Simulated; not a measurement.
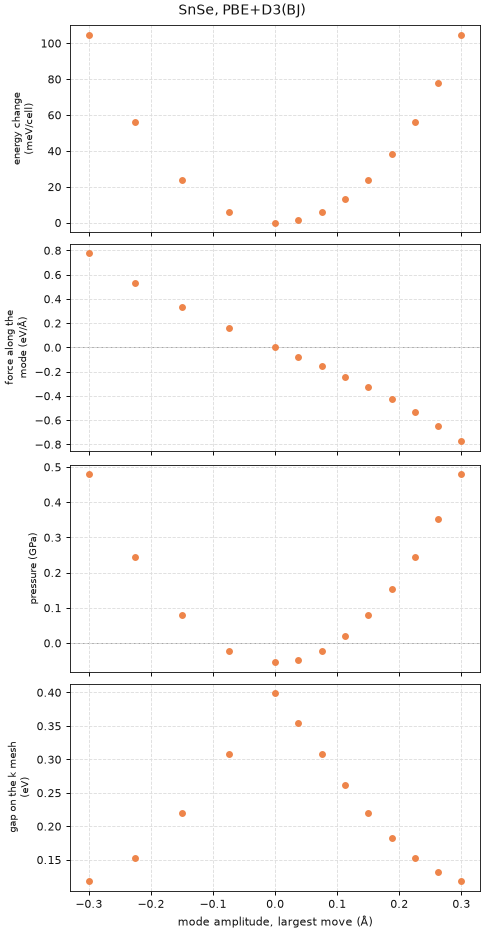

Computed with an electronic-structure code: a normal mode of the cell frozen into a crystal at growing amplitude, by plane-wave density functional theory with PAW datasets, free energies less that of the undisturbed cell, pressure positive in compression; scalar-relativistic. Level: PBE with D3(BJ), no spin polarisation.

```csv
setting,value
wave cutoff,420 eV
k mesh,8×8×6
occupations,Gaussian
smearing width,0.05 eV
k shift,"(0, 0, 0) (mesh steps)"
start,relaxed
```

The given structure:
```xyz
4
Lattice="0.0000 -2.9888 -2.9888 0.0000 2.9888 -2.9888 5.9775 0.0000 0.0000" Properties=species:S:1:pos:R:3 pbc="T T T"
Sn    2.9888    0.0000   -2.9888
Sn    0.0000    0.0000    0.0000
Se    0.0000    0.0000   -2.9888
Se    2.9888    0.0000    0.0000
```

Displacement pattern for amplitude 1 (x, y, z for each atom, in the order of the cell):
```
atom     x     y      z
 Sn1  0.00  0.00  -1.00
 Sn2  0.00  0.00   1.00
 Se3  0.00  0.00   0.39
 Se4  0.00  0.00  -0.39
```

Energy change, force along the mode, pressure and gap on the k mesh against mode amplitude for SnSe, space group Fm-3m (No. 225).

The points at mode amplitude −0.225, −0.075, 0.15 and 0.3 follow from computed ones by symmetry.

The energy rises on both sides of the starting structure, which is therefore the lowest of these points. The energy change is 104.8 meV/cell at mode amplitude −0.3000 Å and 104.8 meV/cell at 0.3000 Å; the lowest computed point is at mode amplitude 0.0000 Å (0.0 meV/cell). The force along the mode falls from 0.78 eV/Å at mode amplitude −0.3000 Å to −0.78 eV/Å at 0.3000 Å, and changes sign near 0.000 Å. The pressure goes from 0.479 GPa at mode amplitude −0.3000 Å to 0.479 GPa at 0.3000 Å, not monotonically, with a low of −0.055 GPa at 0.0000 Å, and changes sign near −0.091 Å and 0.095 Å. The gap on the k mesh stays open and runs from 0.118 eV at mode amplitude −0.3000 Å to 0.118 eV at 0.3000 Å, with its largest value, 0.399 eV, at 0.0000 Å.

Timing: 9 of the runs behind this (PBE+D3(BJ) single point; inputs of 4 atoms) took 13 to 16 s of wall time each (median 14 s), on 2 threads of AMD EPYC (Zen 3). Launch command: `dft run input.yaml --threads 2 --pin off --max-ram 5120MiB --backend cpu --events-out ev --progress --plain --runs-dir out`. The hosts were shared, so the times are rough. The program was a development build.
